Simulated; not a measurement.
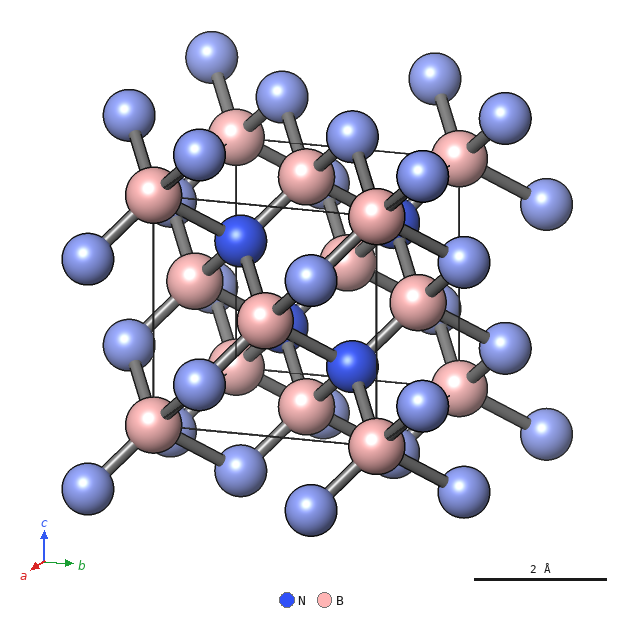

The image is a ball-and-stick drawing of a crystal, viewed slightly off an axis. One drawn cell (a repeat of the simulation cell) is framed, with atoms on its boundary repeated. The first bonded neighbours in the surrounding cells are also shown, in fainter colours.

Describe the arrangement of the atoms.

Formula: BN. No symmetry beyond translations is left (P1). It is a distorted form of a face-centred cubic structure, space group F-43m (No. 216) within 0.45 Å: zinc blende (sphalerite type). Counting shared atoms by their share gives 4 B, 4 N, or 8 atoms.

The structure was taken from a structure listed in the Materials Project. The cell was then strained or its atoms displaced on purpose. It was run through an electronic-structure code as a DFT input.

At this level of theory the cell isn't at rest (compressed, at 14 GPa and force components up to 4.4 eV/Å), so its distances can differ from those at equilibrium, the more so the softer the solid.

Time and hardware: the PBE single point behind this (2 atoms in its input) took 9.2 s of wall time on one thread of Intel Xeon Platinum 8259CL (Skylake/Cascade Lake), with a peak memory of 0.47 GiB. The host was shared, so the time is rough. The program was a development build.
